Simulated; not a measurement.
KF

```
K F
1.0
     3.25895    3.25895    0.00000
    -3.25895    3.25895    0.00000
     0.00000    0.00000    3.25895
K F
2 2
Direct
  0.00027 0.00000 0.00698
  0.50027 0.50000 0.00698
  0.00331 0.50006 0.49420
  0.50331 0.00006 0.49420
```

Space group Cm (the run itself found P1); a structure from a database of computed crystals, not necessarily the ambient phase; changed on purpose from its base cell (atoms moved at random by about 0.02 A); the program warned that a starting moment wasn't kept.

The calculation used Kohn-Sham DFT of a periodic cell, BLYP, JTH PAW.

The density is the valence pseudo-density of a PAW calculation; it isn't the true density close to the nuclei.

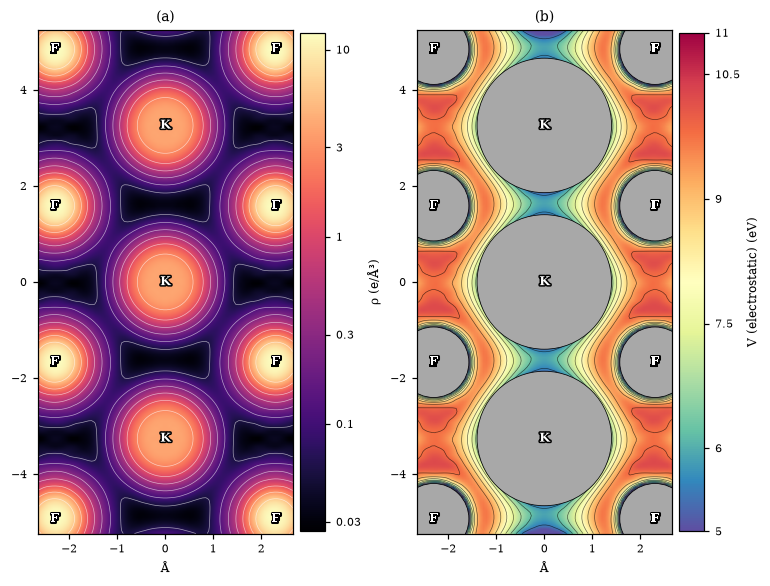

Figure 1. (a) valence charge density (pseudo); (b) electrostatic potential (local pseudopotential plus Hartree) felt by an electron on the (100) plane of the conventional cell. Grey discs cover the atomic cores in the potential map.

> What do the fields say about this system?

- The section cuts through K and F sites.
- K–F (2.80 Å): ρ is about 0.09 e/Å³ halfway.
- K–F (2.85 Å): ρ at the midpoint is about 0.08 e/Å³.
- Between the atoms the lowest density in this plane is 0.03 e/Å³.
- Outside the cores the potential energy rises away from the atoms and is highest about 1.1 Å from the nearest atoms; its zero is arbitrary.

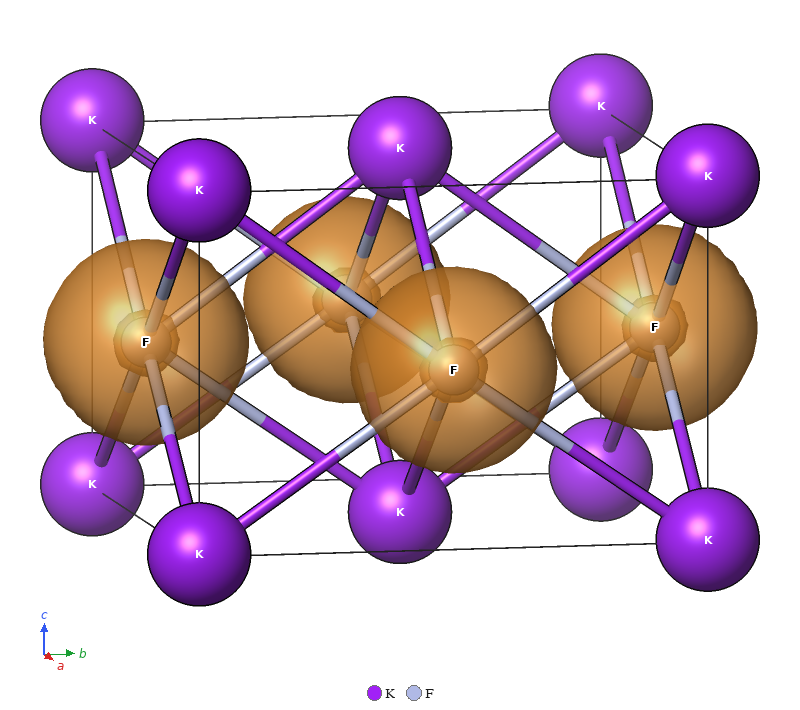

Figure 2. Isosurface of the electron localisation function at 0.65 (orange), seen slightly off an axis. Core shells and regions of very low density are left out. Sticks mark near contacts.

> Identify the bonds, lone pairs and shells in this picture.

The ELF exceeds this value in two regions wrapped around F (the valence shell of each), counted in one cell of 4 atoms. Regions shared between cells count once.


K–F (2.79 Å): the ELF is about 0.05 at the midpoint (a largely ionic contact). K–F (2.84 Å): the ELF is about 0 at the midpoint: an ionic contact with no shared pair.

> Metal or insulator at this level of theory?

It is gapped, with a Kohn–Sham gap of 6.3 eV on the k-point mesh, an upper bound to the gap of this method.

Run time: the run behind this (2 atoms in its input) took 2.2 min of wall time on one thread of Intel Xeon at 2.6 GHz (Ice Lake), with a peak memory of 1.4 GiB. Command: `dft run input.yaml --threads 1 --pin off --max-ram 2560MiB --backend cpu --events-out ev --progress --plain --runs-dir out`. The host was shared with other jobs. The program was a development build.
